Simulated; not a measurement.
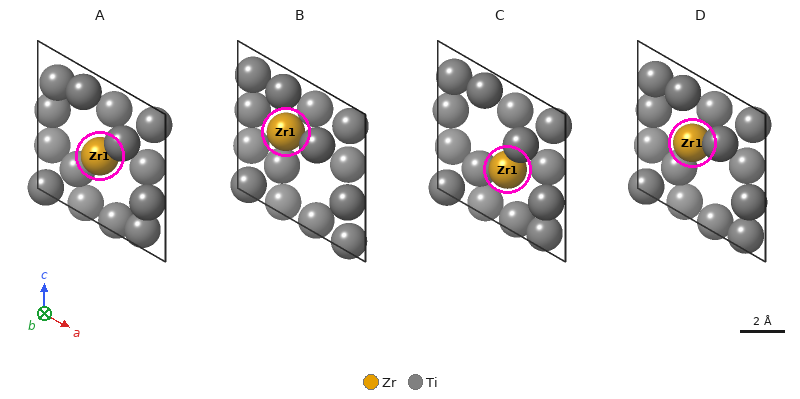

4 geometries from a converged minimum-energy path of a defect cell of composition ZrTi$_{14}$ (15 atoms in the cell), shuffled. Style: spheres-only. Shown: the simulation cell (origin moved), along the b axis. The moving atom is ringed, with any periodic copies.

All numbers below come from DFT PBE, scalar-relativistic, plane waves, PAW. Settings: plane-wave cutoff 420 eV; k-point mesh 4 × 4 × 4; Gaussian smearing 0.1 eV; 3 movable images; climbing image.

One of them is the converged climbing image. Which?

A. In order along the path, whose images run from 0 to 4: C (image 1, +0.034 eV), A (image 2, +0.107 eV), D (image 3, +0.034 eV), B (image 4, 0.000 eV). The Zr atom travels furthest, 2.56 Å from end to end, along [−1 0 1], on a straight line. At the highest image its nearest neighbour (Ti) is 2.86 Å away, against 2.91 Å at the start, and the surrounding atoms stand up to 0.50 Å off the mean of their end positions.

Limits of the set-up: the periodic images lie only 7.1 Å apart, so the values are limited by the cell's size.

Cost: 10 min on 4 threads of Intel(R) Xeon(R) Platinum 8488C (Sapphire Rapids), on a shared host, peak memory 2.8 GiB.
